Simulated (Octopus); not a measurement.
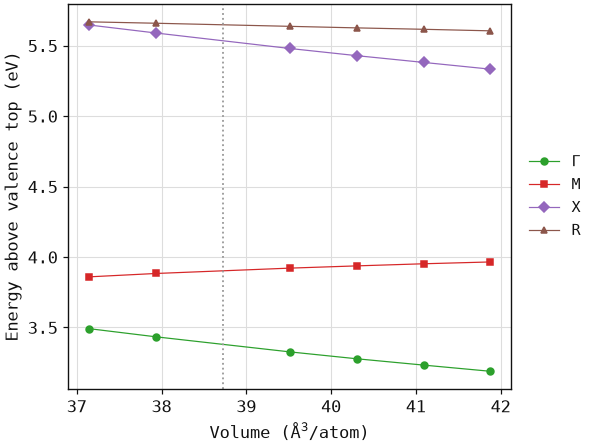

Lowest conduction level at each named k point, counted from the valence-band top at M. One run is left out (dotted line).

System: CsCl-type KI, space group Pm-3m (No. 221), 2 atoms in the cell. The cell is scaled uniformly. Method: PBE, pseudodojo_pbe (PseudoDojo 0.5, PBE), no spin polarisation, no spin-orbit coupling, 6×6×6 k mesh, Fermi-Dirac smearing of 0.05 eV (Octopus 16.4).

```csv
volume,Γ (eV),M (eV),X (eV),R (eV)
37.14 Å³/atom,3.49,3.86,5.65,5.67
37.93 Å³/atom,3.43,3.88,5.59,5.66
39.51 Å³/atom,3.33,3.92,5.48,5.64
40.30 Å³/atom,3.28,3.94,5.43,5.63
41.09 Å³/atom,3.23,3.95,5.38,5.62
41.88 Å³/atom,3.19,3.96,5.33,5.60
```

What does the missing run, at 38.72 Å³/atom, give?

Answer. Fits through the other points against the logarithm of the volume give 3.38 eV at Γ, 3.90 eV at M, 5.54 eV at X and 5.65 eV at R (straight lines). The run itself gives 3.38, 3.90, 5.53 and 5.65 eV, within 0.01 eV of the estimates.

Spin-orbit coupling is left out, which matters for I. LDA, GGA and most meta-GGA functionals understate gaps. The usual form of KI is rocksalt.

Wall time of the runs with 2 atoms in the input: PBE equation of state (6 runs), 2.6 to 2.9 min each; PBE single point, 3.6 min. They ran on one thread of Arm Neoverse V2. Launch command: `OMP_NUM_THREADS=1 octopus > out.log`. The times give a sense of scale, and aren't a controlled comparison. The hosts were shared, so the times are rough.
